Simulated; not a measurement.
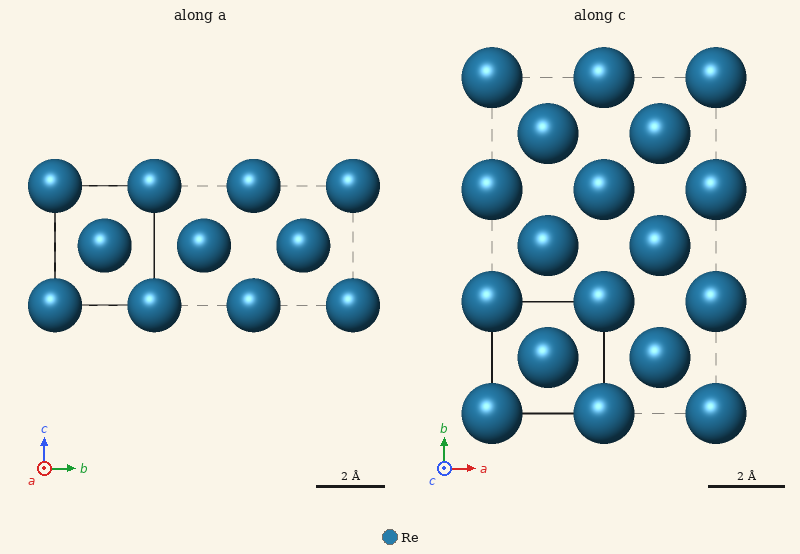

Shown here is a spheres-only view of the crystal, taken along the a axis and along the c axis. The conventional unit cell (solid box) is repeated to 2×3×1 cells.

Re, space group I4/mmm (No. 139), a = 2.95 Å, b = 2.95 Å, c = 3.54 Å, α = 90.00°, β = 90.00°, γ = 90.00°.

Theory: DFT PBEsol, scalar-relativistic, plane waves, PAW. Numerical settings: a plane-wave cutoff of 420 eV, k-points about 0.13 Å⁻¹ apart, Gaussian smearing of 0.15 eV, no spin polarisation.

Question: How large a gap does the method give, if there is one?

Answer: No gap: in this calculation bands cross the Fermi level.

Question: Which way would the volume go on relaxing?

Answer: The computed pressure is -16.6 GPa (stretched: it would shrink). The stress isn't hydrostatic: its largest component is 22.9 GPa in size.

The starting point was a structure as deposited in the Crystallography Open Database. The cell was then strained or its atoms displaced on purpose. A calculation with the program used it as input.

At this level of theory the run's own cell isn't at rest (stretched, at -17 GPa), so its distances can differ from those at equilibrium, the more so the softer the solid.

Cost: a run of the PBEsol single point behind this took 12 s of wall time on one thread of Arm Neoverse V1, with a peak memory of 0.42 GiB. The command was `dft run input.yaml --threads 1 --pin off --max-ram 2560MiB --backend cpu --events-out ev --progress --plain --runs-dir out`. The host was shared with other jobs. The program was a development build.
